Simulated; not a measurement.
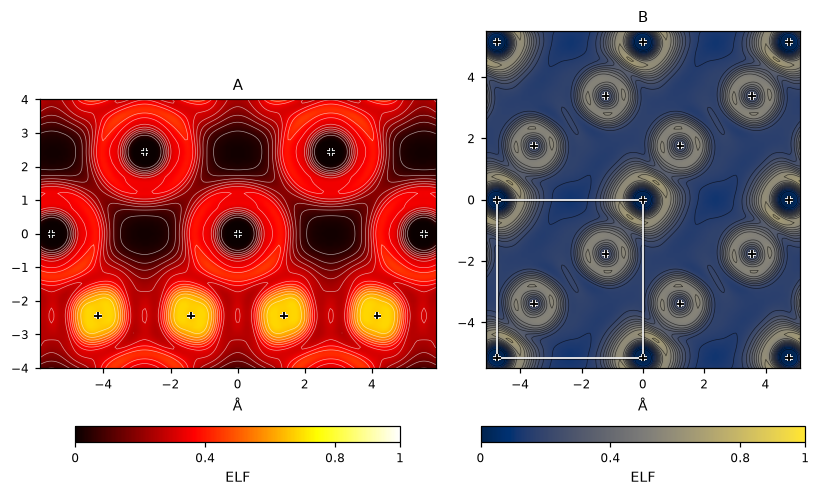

The electron localisation function of 2 systems, each on a plane through atoms (crosses mark nuclei in the plane).

The calculation used DFT PBE, scalar-relativistic, plane waves, PAW.

System 1: BPd$_{2}$, the (001) plane of the conventional cell. Space group Pnnm.

```
CELL_PARAMETERS angstrom
4.76739 0.00000 0.00000
0.00000 5.14790 0.00000
0.00000 0.00000 3.15603
ATOMIC_POSITIONS crystal
B 0.00000 0.00000 0.00000
B 0.50000 0.50000 0.50000
Pd 0.25593 0.34298 0.00000
Pd 0.74407 0.65702 0.00000
Pd 0.75593 0.15702 0.50000
Pd 0.24407 0.84298 0.50000
```

System 2: SbPt, the (110) plane of the conventional cell. Space group P6₃/mmc.

```cif
data_structure
_symmetry_space_group_name_H-M 'P 1'
_symmetry_Int_Tables_number 1
_cell_length_a 4.2275
_cell_length_b 4.2275
_cell_length_c 5.5473
_cell_angle_alpha 90.000
_cell_angle_beta 90.000
_cell_angle_gamma 120.000
_cell_volume 85.86
loop_
_atom_site_label
_atom_site_type_symbol
_atom_site_fract_x
_atom_site_fract_y
_atom_site_fract_z
_atom_site_occupancy
Sb1 Sb 0.33333 0.66667 0.25000 1
Sb2 Sb 0.66667 0.33333 0.75000 1
Pt1 Pt 0.00000 0.00000 0.00000 1
Pt2 Pt 0.00000 0.00000 0.50000 1
```

> Match each panel to its system.

Panel A is system 2, SbPt: the plane holds Sb and Pt. Pt–Pt (2.77 Å): the ELF is about 0.30 at the midpoint; no shared electron pair shows on this line. Panel B is system 1, BPd$_{2}$: the plane holds B and Pd. B–Pd (2.15 Å): the ELF peaks at about 0.65 in the valence shell of B, 0.7 Å from its nucleus, and is about 0.35 at the midpoint.

Wall time of the runs: PBE cell relaxation (4 atoms), 61 s; PBE single point (6 atoms), 2.4 min. They ran on one thread of Intel Xeon Platinum 8488C (Sapphire Rapids). Launch command: `dft run input.yaml --threads 1 --pin off --max-ram 2560MiB --backend cpu --events-out ev --progress --plain --runs-dir out`. Each time covers all that its run computed. The hosts were shared, so the times are rough. The program was a development build.
